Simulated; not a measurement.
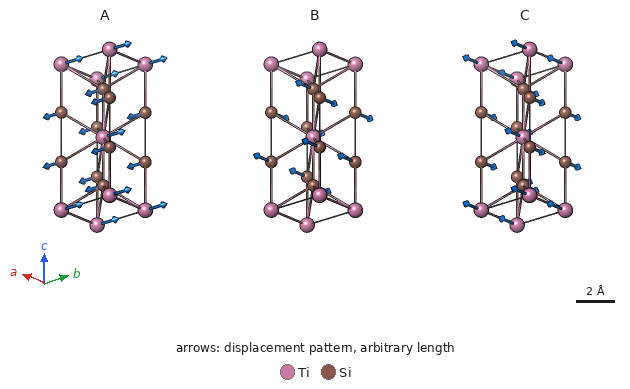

Three optical modes of crystalline TiSi2 at the zone centre, in no order. Displacements are drawn as blue arrows; their common scale and sign are arbitrary. The picture is a ball-and-stick view of the conventional cell (2 times the calculation's cell), seen from a free direction. Lengths and directions refer to the drawn axes.

Method: DFT PBEsol, scalar-relativistic, plane waves, PAW. Set-up: plane-wave cutoff 420 eV; k-point mesh 22 × 22 × 22; occupations gaussian; smearing width 0.15 eV; no spin polarisation.

> Rank the modes by frequency, softest first.

B (221 cm⁻¹), C (260 cm⁻¹), A (313 cm⁻¹). B, B₂g: The Ti atoms stay at rest; all motion is along a; atoms of one kind move against one another, with no net shift of their sublattice. C, B₃u: The Ti sublattice moves against the Si sublattice, along a; the kinetic energy is shared as Ti 54 %, Si 46 %. A, B₂u: The Ti sublattice moves against the Si sublattice, along b; the kinetic energy is shared as Ti 54 %, Si 46 %. The crystal is metallic in this run.

Run time: the PBEsol phonon run behind this needed 6.6 min on 2 threads of Arm Neoverse V2, with a peak memory of 2.3 GiB. The command was `dft run input.yaml --threads 2 --pin off --max-ram 5120MiB --backend cpu --events-out ev --progress --plain --runs-dir out`. The host was shared, so the time is rough. The program was a development build.
